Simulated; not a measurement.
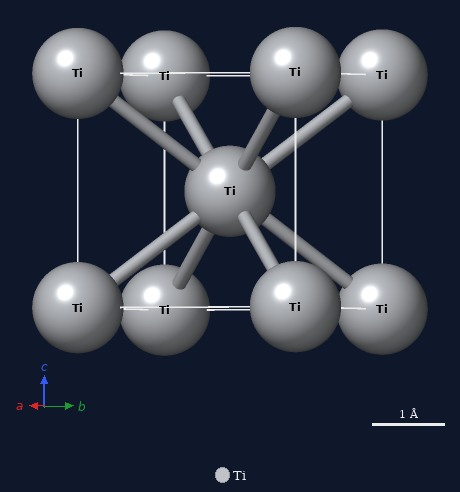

Fig. 1: The structure as given in the input (ball-and-stick view of the cell 2 times as large as that of the calculation, set on its symmetry axes, seen at an oblique angle). An atom can appear more than once, as a periodic image. Near neighbours in the periodic cell (some may lie outside the picture): Ti has 8 Ti at 2.83 Å.

**Ti: geometry relaxation**

Ti (Im-3m, 1 atom in the cell), computed with DFT r2SCAN, scalar-relativistic, plane waves, PAW, no spin polarisation.

The structure derives from an entry of the Crystallography Open Database. It belongs to a series of runs on one base structure; here: relaxed at -1 GPa.

## The program's output
```
Engine: dft, x86_64-unknown-linux-gnu
Pseudopotentials: kind: paw
Pseudopotential: Ti, paw, valence charge 12, recommended cutoff 500 eV (meta_gga), Ti.paw
Functional definition: r2SCAN
  parameter k0 = 0.174
  parameter k1 = 0.065
  parameter a1 = 4.9479
  exchange = r2scan_x(k0 = k0, k1 = k1, a1 = a1)
  correlation = r2scan_c
Crystal: 1 atoms, lattice volume = 17.359 Å³
Basis set: ecut = 500 eV, 429 PW (Γ), exchange–correlation on 96×96×96 points (64 copies of the dense FFT grid, shifted against one another)
Bands: 10, of which v1, the nominal top of the filled ones, is band 6 counted from 1 (5 counted from 0)
Symmetry: 48 space group operations
Space group: Im-3m (ITA 229), of the structure as read, at distance tolerance 2.6e-5 Å
k-points: 195 of 5832
Non-local potential: Ti, projectors of the file, l = 0: 3, l = 1: 2, l = 2: 3, l = 3: 1
PAW form: soft (Blöchl's): semilocal exchange-correlation on the pseudo side does not see the compensation charge
PAW frozen core: Ti, regenerated for the run's functional (the file was generated under x = pbe(κ = 0.804, μ = 0.2195149727645171), c = pbe(β = 0.06672455060314922))
PAW one-centre angular grid: Ti, 590 points (default); XC on 160 Gauss nodes
Initial density: superposition of atomic densities (neutral atoms: chi_scale 0, normalization atom), corrected by the library's trained network
Initial wavefunctions: pseudopotential atomic-orbital guess
Functional: x = r2scan, c = r2scan; τ floored in thin density (d = 2e-4 eV/Å³)
SCF iter   1: F=—  HF=-2504.218235 eV  |F-HF|=—  |Δ(HF+E_count)|=         —  Δρ=1.44e-2  dr2=3.12e-2  dr2_τ=6.67e-3  ethr=1.77e-3  ⟨swp⟩=4.6  Hψ=10721  notcnv=0
preconditioner: auto → none  [metal: Δε(μ)=0.020 eV  Ē_g=4.505 eV  σ=0.100 eV  W_gap=0.11  n_scr=0 (ndim 8)  ℏωp=17.8 eV  f_vac=0.000  D(μ)=1.99/eV (n_scr^D=18)]
SCF iter   2: F=—  HF=-2504.238864 eV  |F-HF|=—  |Δ(HF+E_count)|=   2.06e-2  Δρ=4.73e-3  dr2=2.62e-3  dr2_τ=7.10e-4  ethr=2.60e-4  ⟨swp⟩=2.7  Hψ=5164  notcnv=0  defer=23
SCF iter   3: F=—  HF=-2504.238450 eV  |F-HF|=—  |Δ(HF+E_count)|=   4.14e-4  Δρ=1.93e-3  dr2=2.15e-4  dr2_τ=6.08e-5  ethr=2.18e-5  ⟨swp⟩=2.9  Hψ=3721  notcnv=0  defer=23
SCF iter   4: F=—  HF=-2504.238858 eV  |F-HF|=—  |Δ(HF+E_count)|=   4.08e-4  Δρ=2.93e-4  dr2=7.64e-6  dr2_τ=7.20e-7  ethr=1.79e-6  ⟨swp⟩=2.0  Hψ=2921  notcnv=0  defer=23
SCF iter   5: F=—  HF=-2504.238873 eV  |F-HF|=—  |Δ(HF+E_count)|=   1.54e-5  Δρ=5.64e-5  dr2=2.73e-7  dr2_τ=9.98e-9  ethr=6.37e-8  ⟨swp⟩=2.7  Hψ=2991  notcnv=0  defer=23
SCF iter   6: F=-2504.238874 eV  HF=-2504.238874 eV  |F-HF|=1.05e-9  |Δ(HF+E_count)|=   5.34e-7  Δρ=3.78e-6  dr2=9.79e-10  dr2_τ=1.33e-10  ethr=8.33e-10  ⟨swp⟩=8.5  Hψ=12023  notcnv=0
SCF 1 converged in 6 iterations: F = -2504.238874 eV  dr2 = 9.79e-10
  greatest PAW one-centre occupation: 1.000 electrons in one spin orbital (limit 2), on the Ti atom at site 0 (counted from 0), in its partial waves of l = 1
relax step   1: F+E_penalty+E_count = -2504.23887377 eV  Δ(F+E_penalty+E_count) = +0.000e0 eV  max|allowed force component| = 0.000e0 eV/Å  Δτ_max = 0.0000 Å  P = -1.075 GPa  Ω = 17.359 Å³  (6 SCF iters, dr2 threshold 1.00e-7 eV, accepted)
Initial density: handed on by an earlier stage of this run
Initial wavefunctions: pseudopotential atomic-orbital guess (no wavefunctions were taken with the density)
iter 1 solved again at ethr=7.40e-9 eV; its pass at ethr=3.10e-3 eV (dr2=8.88e-7 eV) is discarded
SCF iter   1: F=—  HF=-2504.238874 eV  |F-HF|=—  |Δ(HF+E_count)|=         —  Δρ=3.79e-6  dr2=9.94e-10  dr2_τ=1.34e-10  ethr=7.40e-9  ⟨swp⟩=2.9  Hψ=15636  notcnv=0
preconditioner: auto → none  [metal: Δε(μ)=0.014 eV  Ē_g=4.392 eV  σ=0.100 eV  W_gap=0.08  n_scr=0 (ndim 8)  ℏωp=17.8 eV  f_vac=0.000  D(μ)=2.01/eV (n_scr^D=18)]
SCF iter   2: F=—  HF=-2504.238874 eV  |F-HF|=—  |Δ(HF+E_count)|=  8.98e-10  Δρ=1.70e-6  dr2=1.69e-10  dr2_τ=5.83e-11  ethr=8.29e-12  ⟨swp⟩=2.8  Hψ=3071  notcnv=0
SCF iter   3: F=—  HF=-2504.238874 eV  |F-HF|=—  |Δ(HF+E_count)|=  4.18e-10  Δρ=9.04e-7  dr2=4.13e-11  dr2_τ=1.51e-11  ethr=1.41e-12  ⟨swp⟩=2.1  Hψ=2917  notcnv=0
SCF iter   4: F=-2504.238874 eV  HF=-2504.238874 eV  |F-HF|=0.00e0  |Δ(HF+E_count)|=  1.69e-10  Δρ=7.70e-8  dr2=8.11e-13  dr2_τ=3.30e-14  ethr=1.00e-12  ⟨swp⟩=5.0  Hψ=6711  notcnv=0
SCF 2 converged in 4 iterations: F = -2504.238874 eV  dr2 = 8.11e-13
relax step   2: F+E_penalty+E_count = -2504.23887377 eV  Δ(F+E_penalty+E_count) = -4.220e-10 eV  max|allowed force component| = 0.000e0 eV/Å  Δτ_max = 0.0000 Å  P = -1.075 GPa  Ω = 17.359 Å³  stress off target by 7.46e-2 GPa  SCF on the basis re-selected at this cell (its energy is not comparable with the rows above)  (4 SCF iters)
```

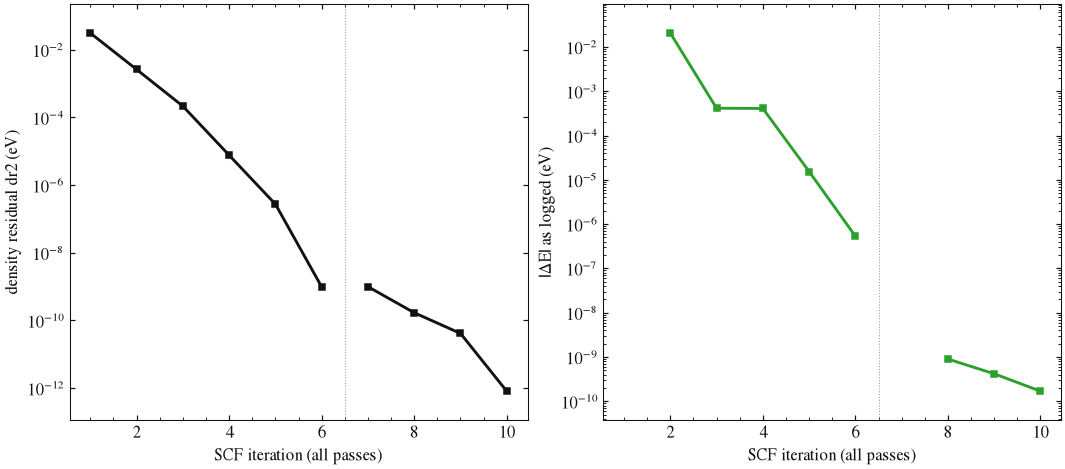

Fig. 2: Convergence of the self-consistent field: density residual dr2 and size of the energy change against the SCF iteration. The dotted lines part the SCF passes of the relaxation: geometry steps, rejected trials and re-solves on a re-selected basis. The passes take 6 and 4 iterations.

```
basis re-selected at this cell: Δ(F+E_penalty+E_count) = -4.220e-10 eV, ΔP = +0.000 GPa vs the last step (what re-selecting the basis moved, of the pressure what is left beyond the Pulay correction that the steps carried, after the strain that the cell walked since its last selection, with what the two solves' SCF thresholds leave and, on support functions, any second-order correction that the steps lacked; it is no measure of the basis error at this ecutwfc). This SCF's stress stands 7.46e-2 GPa from its target on what of the cell is left free (relax.cell.stress_tol is 8.00e-2 GPa) and its largest allowed force component is 0.00e0 eV/Å (relax.f_tol is 8.00e-3 eV/Å): within both
SCF converged after 4 iterations
Free energy (F): -2504.238874 eV
Harris-Foulkes:  -2504.238874 eV  (|F-HF|=0.00e0)
Internal energy: -2504.228815 eV  (E = F + TS)
E sigma→0 (E₀):  -2504.233844 eV
Entropy (-TS):   -0.010059 eV (-10.059 meV/atom)
Fermi energy:    13.143532 eV
--- Per-component energies (eV) ---
  E_band       = -170.090728
  E_kinetic    = 272.528609
  E_local      = -809.402058  (includes V_loc(G=0)·N_el)
  E_nonlocal   = 7.566362
  E_hartree    = 331.484596
  E_xc         = -92.740195
  E_vxc        = -132.587631  (∫ρ·V_xc dr)
  E_paw        = -1056.842596  (= ΣΔE_a)
  E_vpaw       = -180.308271  (= ΣTr[D̂ρ^β])
  E_aug_tail   = 0.000095  (compensation charges beyond the density's cutoff)
  E_vtau       = 9.142948  (kinetic-family band-sum trace: ∫τ·v_τ [+ j·A + Jᵃ·Aᵃ] dr)
  E_ewald      = -1156.570172
  E_core_change = -0.253457  (= ΣΔE_core)
  E_smearing   = -0.010059  (= −TS)
  E_closure    = 0.000000  (closes the sum)
  Σ components = -2504.238874   (vs F -2504.238874, Δ=0.00e0)
--- Forces (eV/Å), atoms counted from 1 ---
  atom   1  Ti    -0.00000000     0.00000000    -0.00000000
  max |Σ_I F_I| component: 1.07e-31 eV/Å
--- Stress (GPa, compression-positive) ---
       -1.074556       0.000000       0.000000
        0.000000      -1.074556      -0.000000
       -0.000000      -0.000000      -1.074556
  P = ⅓ Tr σ = -1.0746 GPa (-10.746 kbar)
--- Band table (eV; the first three rows and the last of 195) ---
  k-point 0: bands = ["-45.7893", "-20.5815", "-20.5815", "-20.5815", "6.7727", "14.2789", "14.2789", "14.2789", "16.0603", "16.0603"]
  k-point 1: bands = ["-45.7853", "-20.6034", "-20.5881", "-20.5816", "6.8836", "14.2271", "14.2635", "14.3576", "15.9990", "16.0631"]
  k-point 2: bands = ["-45.7735", "-20.6661", "-20.6070", "-20.5821", "7.2086", "14.0812", "14.1962", "14.5893", "15.8599", "16.0736"]
  k-point 194: bands = ["-45.5583", "-21.0526", "-21.0526", "-21.0526", "10.8769", "10.8769", "17.2577", "17.2577", "17.2577", "21.9197"]
--- Relaxed structure (1 steps of the walk, 1 accepted, 1 SCFs on fresh bases) ---
  F+E_penalty+E_count = -2504.23887377 eV   max|allowed force component| = 0.000e0 eV/Å   (the final SCF, on the basis selected at the relaxed cell)
  cell:  # Å, volume = 17.3595 Å³
    - [-1.6311437213, 1.6311437213, 1.6311437213]
    - [1.6311437213, -1.6311437213, 1.6311437213]
    - [1.6311437213, 1.6311437213, -1.6311437213]
  atoms:
    - { symbol: Ti, position: [0.0, 0.0, 0.0] }
```

## Trajectory as extended XYZ (Å, eV, eV/Å), 2 frames, from step=1 to step=2
```
1
Lattice="-1.6311 1.6311 1.6311 1.6311 -1.6311 1.6311 1.6311 1.6311 -1.6311" Properties=species:S:1:pos:R:3:forces:R:3 step=1 energy=-2504.23887 pressure_GPa=-1.07
Ti    0.0000    0.0000    0.0000    0.0000   0.0000   0.0000
1
Lattice="-1.6311 1.6311 1.6311 1.6311 -1.6311 1.6311 1.6311 1.6311 -1.6311" Properties=species:S:1:pos:R:3:forces:R:3 step=2 energy=-2504.23887 pressure_GPa=-1.07
Ti    0.0000    0.0000    0.0000    0.0000   0.0000   0.0000
```

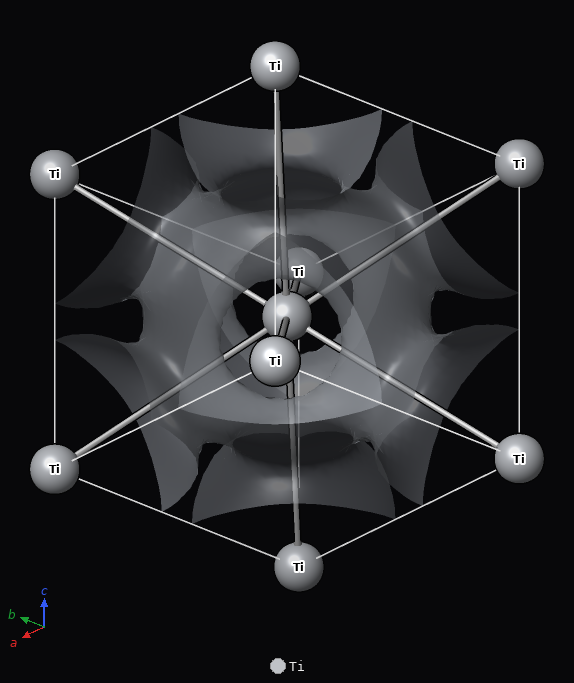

Fig. 3: Isosurface of the electron localisation function at 0.4 (grey), seen at an oblique angle. Only the valence region is drawn (cores and ρ < 0.01 e/Å³ removed). Sticks mark near contacts. The outline is the cell set on symmetry axes. Profiles from the grid: Ti–Ti (2.83 Å): the ELF is about 0.15 at the midpoint (no shared electron pair). The fields are those of the smooth PAW valence density.

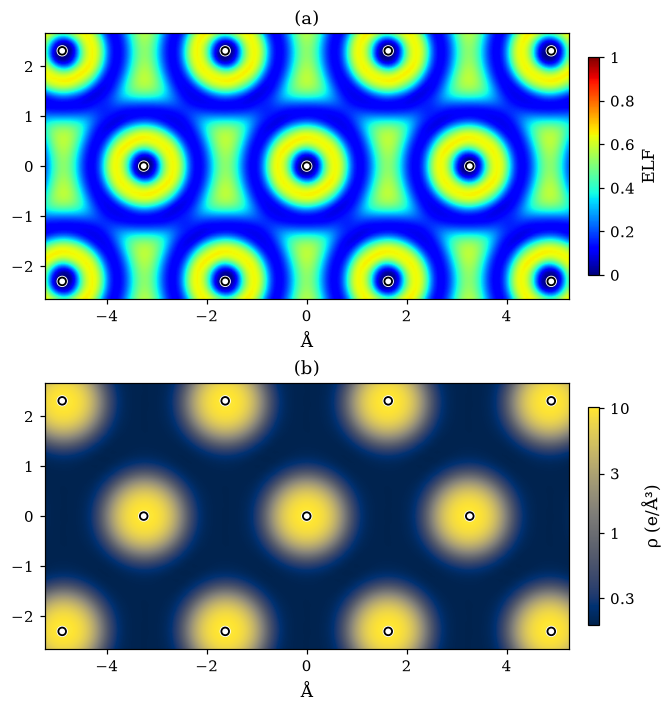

Fig. 4: (a) ELF; (b) valence pseudo-density on the (011̄) plane of the conventional cell. Circles mark the nuclei in the plane (Ti). Atoms in the plane: Ti. Ti–Ti (2.83 Å): ρ at the midpoint is about 0.19 e/Å³; the ELF is about 0.15 at the midpoint (no localised pair between them). Away from the nuclei the density in this plane falls to 0.18 e/Å³ at its lowest. The ELF has a maximum of about 0.60 in the space between the atoms. The strong features right at Ti lie inside the PAW spheres (semicore, d or f shells) and say nothing about bonding.

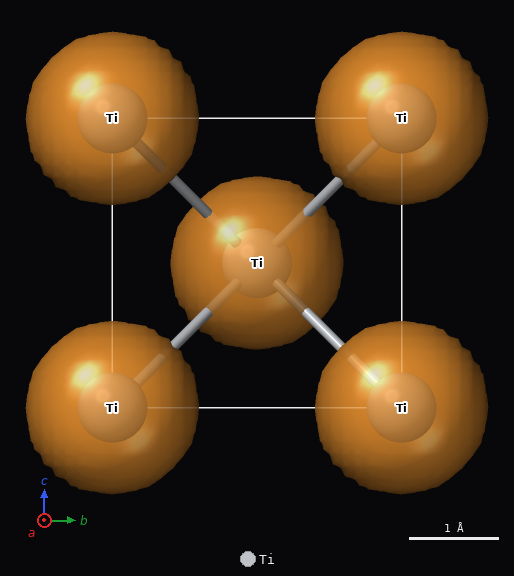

Fig. 5: Isosurface of the valence charge density (pseudo) at 0.4 e/Å³ (orange), seen along the a axis. Sticks mark near contacts. The outline is the cell set on symmetry axes. At this value the density breaks into separate islands; it holds about 75 % of the electrons treated as valence (semicore included). It is pinched off along the Ti–Ti (2.83 Å) contacts. On the grid the lowest density along these lines, outside the cores, is 0.19 e/Å³ (Ti–Ti, 2.83 Å).

This output came from the following input.

## Input file
```yaml
crystal:
  lattice:
    - [-1.6311437213, 1.6311437213, 1.6311437213]
    - [1.6311437213, -1.6311437213, 1.6311437213]
    - [1.6311437213, 1.6311437213, -1.6311437213]
  atoms:
    - { symbol: Ti, position: [0.0, 0.0, 0.0] }
basis:
  ecutwfc: 500
kpoints:
  mp_grid: { grid: [18, 18, 18] }
hamiltonian:
  xc: r2scan
scf:
  occupations: { method: gaussian, width: 0.1 }
output:
  forces: true
  stress: true
  eigenvalues: true
  write_density: true
  write_potential: true
  elf: true
  volumetric_format: npy
relax:
  adjacent_minimum: "off"
  f_tol: 0.008
  max_steps: 50
  cell: { stress_tol: 0.08, p_target: -1.0 }
```

Command:
```bash
dft run input.yaml --threads 1 --pin off --max-ram 2560MiB --backend cpu --events-out ev --progress --plain --runs-dir out
```

## Summary

```json
{"quantity": "outcome", "value": "converged"}
{"quantity": "space group (tolerance 0.01 Å)", "value": "Im-3m (229)"}
{"quantity": "electrons treated", "value": "12"}
{"quantity": "free energy", "value": "−2504.2389 eV"}
{"quantity": "Fermi energy", "value": "13.144 eV"}
{"quantity": "gap on the k-point mesh", "value": "none (metallic)"}
{"quantity": "pressure", "value": "−1.07 GPa"}
{"quantity": "final volume", "value": "17.36 Å³"}
{"quantity": "largest force (length of the vector) at the end", "value": "under 0.001 eV/Å"}
{"quantity": "final cell", "value": "a = 2.825 Å, b = 2.825 Å, c = 2.825 Å, α = 109.47°, β = 109.47°, γ = 109.47°"}
{"quantity": "hardware", "value": "1 thread of AMD EPYC (Zen 3), 189 GiB of memory available, shared host"}
{"quantity": "wall time", "value": "20 s"}
{"quantity": "peak memory", "value": "0.43 GiB"}
```
